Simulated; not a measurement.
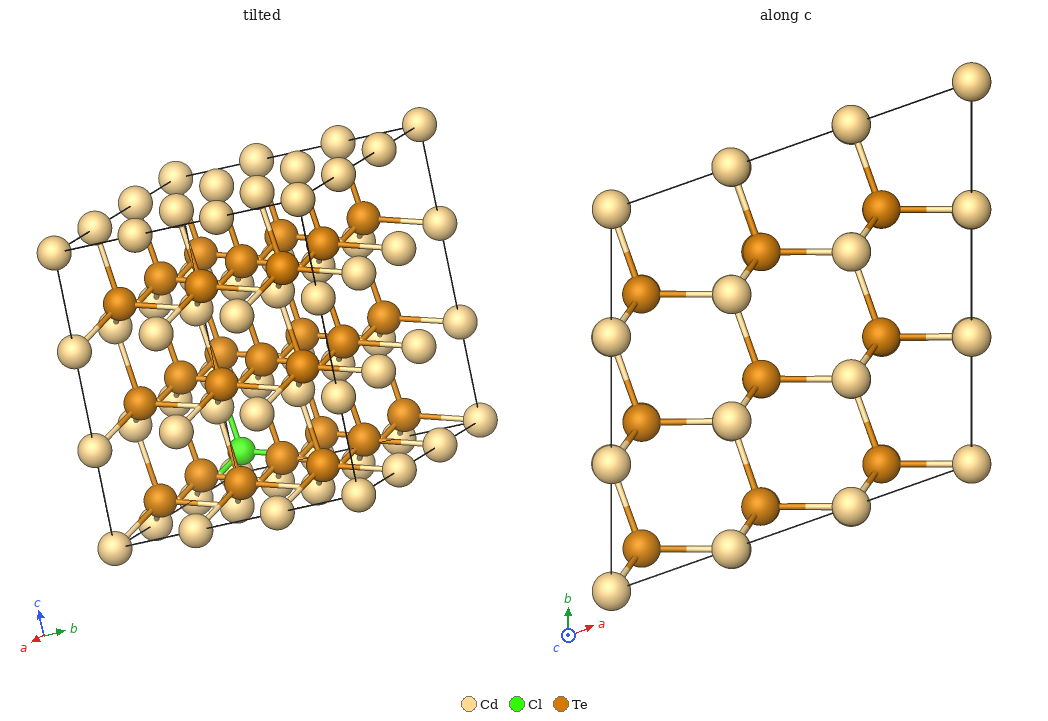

An orthographic ball-and-stick view of the structure, slightly off an axis and along the c axis. The parallelepiped is the simulation cell. Cell: a = 13.322 Å, b = 13.322 Å, c = 13.322 Å, α = 60.00°, β = 60.00°, γ = 60.00°.

- Formula: Cd27Te26Cl.
- It belongs to space group F-43m (No. 216) and has a face-centred cubic lattice.
- There are 54 atoms in the cell: 27 Cd, 26 Te, 1 Cl.
- Cl bonds to four Cd in a tetrahedral arrangement at about 2.7 Å. Te is coordinated by four Cd in a tetrahedral arrangement at about 2.7 Å.
- Coordination numbers (contacts within bonding distance): Cd 4.
- The bonds build a three-dimensional framework.

The model was built from a structure as deposited in the Crystallography Open Database, repeated into a supercell with a point defect put in. The atoms were relaxed in a fixed cell with the program, DFT, PBE, plane-wave PAW, scalar-relativistic, frozen cores.

At this level of theory the cell isn't at rest (compressed, at 8 GPa), so its distances can differ from those at equilibrium, the more so the softer the solid.

Cost: the run behind this (54 atoms in its input) took 1.8 min of wall time on 4 threads of Intel Xeon 6975P-C (Granite Rapids), with a peak memory of 5.8 GiB. The host was shared, so the time is rough. The program was a development build.
